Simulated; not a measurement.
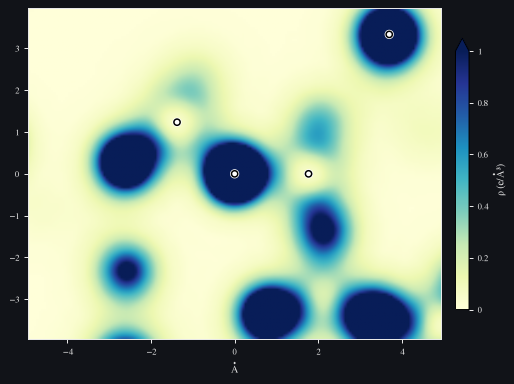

A point defect in SiO2, in a 48-site supercell (relaxed): valence pseudo-density, on a plane through the defect site (centre) and two of its neighbours; periodic copies of the defect may show near the edges. Circles mark nuclei.

Host space group Ima2; k mesh 1×2×1, Gaussian smearing of 0.05 eV; spin-polarised. The whole host distorts in the relaxation (its database cell isn't a minimum at this level), so more than the defect changes. Periodic copies of the defect are only 8.0 Å apart, so its states may overlap. The defect started at one place with small seeded moments; other sites and spin states weren't tried.

The calculation used DFT PBE, scalar-relativistic, plane waves, PAW.

> Which defect is it: interstitial H, interstitial Li or F on an oxygen site?

F on an oxygen site: the site holds an atom whose density differs from that of its host twins. Counted by group (filled d shells left out), the cell holds 1 valence electron more than the perfect one, and no moment. The electron count is odd, yet no moment remains: both spins share partly filled bands (by smearing, or filled at some k-points only), which isn't shown to be the ground state.

Run times: 2.2 min (neutral defect) and 4.5 s (perfect supercell), on 4 threads of Arm Neoverse V2, on a shared host.
